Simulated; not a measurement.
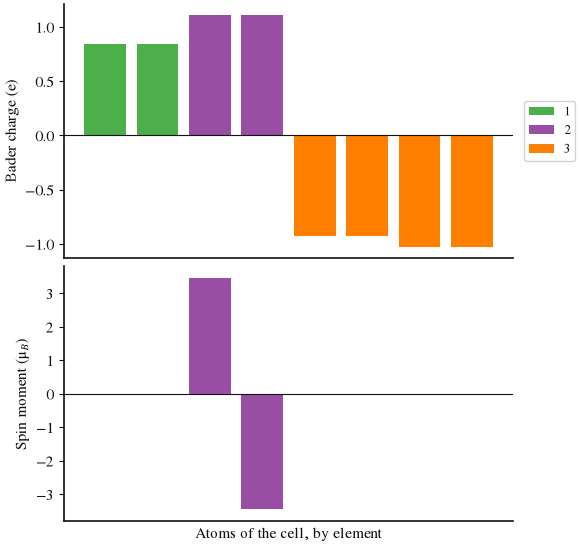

Bader charges of the atoms (positive: electrons lost), with their spin moments below.

System: CsFeS2, space group Immm, 8 atoms in the cell, a database entry, rescaled.

Computed with an electronic-structure code: DFT with r2SCAN, PAW plane waves, spin-polarised, 4×4×4 k mesh, 500 eV cutoff.

Q: Which number is which element?

A: 1 is Cs; 2 is Fe; 3 is S. The Bader charges are Fe +1.11 e, Cs +0.84 e and S from −1.02 to −0.92 e.

Time and hardware: the run behind this (8 atoms in its input) needed 4.8 min of wall time on one thread (processor not recorded). The program was a development build.
